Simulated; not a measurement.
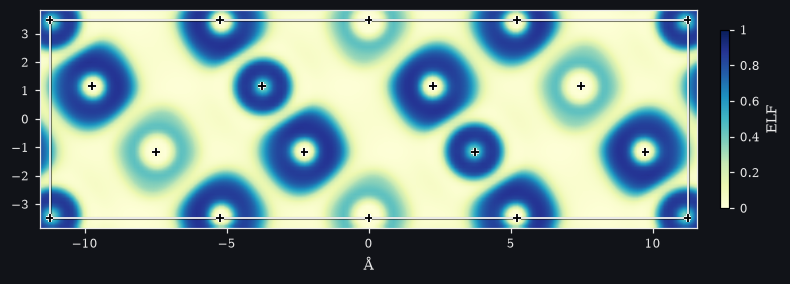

The ELF on a plane through atoms (crosses mark nuclei in the plane).

Method: DFT PBE+D3(BJ), scalar-relativistic, plane waves, PAW.

Candidates:
A. YTlS2, a = 4.02 Å, b = 4.02 Å, c = 22.46 Å, α = 90.00°, β = 90.00°, γ = 120.00°. Space group R-3m; a structure from a database of computed crystals, not necessarily the ambient phase.
B. Li3Hg, a = 6.33 Å, b = 6.33 Å, c = 6.33 Å, α = 90.00°, β = 90.00°, γ = 90.00°. Space group Fm-3m; computed without spin polarisation.

**Which system is this?**

Candidate A: YTlS2 on the (110) plane of the conventional cell, which holds Y, Tl and S. Y–S (2.75 Å): the ELF peaks at about 0.85 in the valence shell of S, 0.8 Å from its nucleus, and is about 0.30 at the midpoint (a largely ionic contact). Tl–S (3.24 Å): the ELF peaks at about 0.85 in the valence shell of S, 0.9 Å from its nucleus, and drops to about 0.10 between the two atoms.

Wall time of the runs with 4 atoms in the input: PBE+D3(BJ) cell relaxation, 26 s on one thread of Arm Neoverse V1; PBE+D3(BJ) relaxation, 29 s on one thread (processor not recorded). This isn't a like-for-like benchmark. Some hosts were shared with other jobs. The program was a development build.
